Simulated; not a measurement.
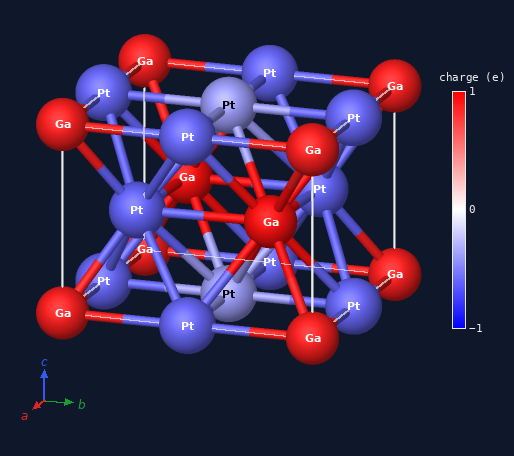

Ball-and-stick model, viewed slightly off an axis. Lines trace the edges of the simulation cell. The atoms of this Ga3Pt5 cell are coloured by their Bader charge.

Level of theory and settings: unnamed code, DFT, PAW plane waves, r2SCAN, plane waves up to 500 eV, a 6×6×9 grid in reciprocal space, Fermi-Dirac smearing of 0.1 eV, no spin polarisation.

> Which way does the charge move?

Most positive: Ga; most negative: Pt. Charges: about Ga +0.9 e; Pt -0.6 to -0.4 e.

Note that this is a structure as deposited in the Crystallography Open Database, scaled to 98.0 % of the listed volume, and that it hasn't been relaxed. A calculation with the program used it as input.

At this level of theory the cell isn't at rest (compressed, at 6 GPa and force components up to 1.4 eV/Å), so its distances can differ from those at equilibrium, the more so the softer the solid.

Time and hardware: the run behind this (8 atoms in its input) took 2.8 min of wall time on one thread (processor not recorded). The program was a development build.
